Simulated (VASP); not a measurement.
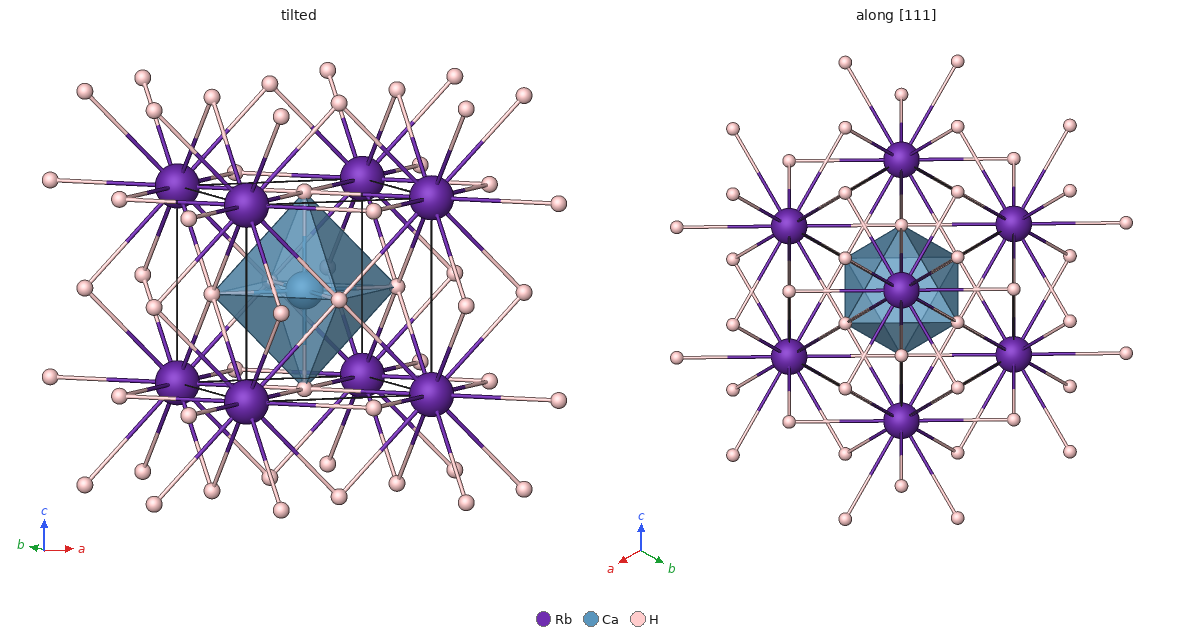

The crystal in a polyhedral representation, seen slightly off an axis and along [111]. The outline marks the unit cell. Some atoms of the next cells are drawn as well. Cell: a = 4.517 Å, b = 4.439 Å, c = 4.517 Å, α = 90.00°, β = 90.00°, γ = 90.00°.

In words:

- The solid is RbCaH₃.
- Strictly the space group is P4/mmm (No. 123, within 0.01 Å). It is a distorted form of a primitive cubic structure, space group Pm-3m (No. 221) within 0.25 Å: cubic perovskite.
- It has 5 atoms to the cell (1 Rb, 1 Ca, 3 H).
- The polyhedra are CaH6 octahedra; they share corners.
- Around each Rb lie twelve H in a cuboctahedral arrangement at about 3.2 Å. Each Ca has six H in an octahedral arrangement at about 2.2 Å. Each H atom is coordinated by four Rb and two Ca in a distorted octahedral arrangement (about 3.2 Å to Rb, 2.2 Å to Ca).
- The bonds build a three-dimensional framework.

The structure was taken from a structure based on an entry of the Crystallography Open Database. The cell was then strained or its atoms displaced on purpose. VASP was used for an electronic-structure calculation on it.

Cost: the r2SCAN single point behind this (5 atoms in its input) took 3 min (wall time) on one MPI rank of Intel Xeon Platinum 8488C. Command: `mpirun -np 1 vasp_std`. The host was shared with other jobs, which can slow a run.
